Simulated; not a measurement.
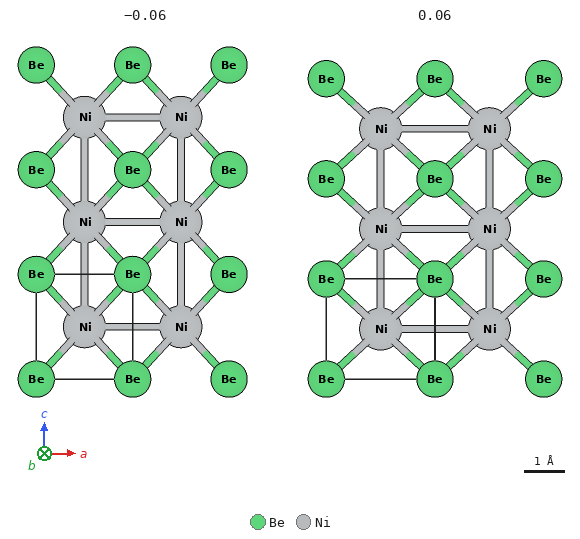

Crystalline BeNi (set up in Pm-3m), under uniaxial strain along a (b, c relaxed, atoms fixed by symmetry), with energies (extrapolated to zero smearing) counted from the relaxed crystal, which is the row at zero. The picture shows the first and the last member. Style: ball-and-stick. Shown: the cell of the calculation, repeated 2 × 1 × 3 with one cell outlined, along the b axis.

Computed with an electronic-structure code: DFT PBEsol, scalar-relativistic, plane waves, PAW. (plane-wave cutoff 420 eV; k-point mesh 16 × 16 × 16; occupations gaussian; smearing width 0.1 eV; no spin polarisation; force threshold 0.008 eV/Å)

```tsv
strain	energy (meV/atom)	a (Å)	b (Å)
−0.06	20.87	2.428	2.637
−0.04	7.30	2.480	2.621
−0.02	1.13	2.532	2.604
0.0	0.00	2.583	2.583
0.02	?	?	?
0.04	1.19	2.687	2.539
0.06	4.21	2.738	2.522
```

**Estimate the missing row from the others, and compare with the calculation.**

A parabola through three neighbouring rows (0.0, 0.04, 0.06) gives, with Lagrange weights, (0.3333)(0.00) + (1.0000)(1.19) + (−0.3333)(4.21) = −0.21 meV/atom. The calculation gives 0.40 meV/atom (a = 2.635 Å, b = 2.560 Å). The estimate is 0.61 meV/atom too low. The miss is large: three rows don't fix the curve here, or the series isn't smooth. From the first member to the last: Ni–Ni 2.428 → 2.738 Å, Ni–Ni 2.637 → 2.522 Å, Be–Ni 2.225 → 2.248 Å.

The whole series:

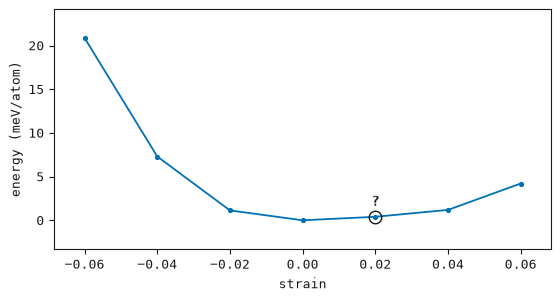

Wall time of the runs with 2 atoms in the input, where recorded: PBEsol single point, 2 s; PBEsol cell relaxation (6 runs), 22 to 34 s each. They ran on one thread (processor not recorded). The times give a sense of scale, and aren't a controlled comparison. The program was a development build.
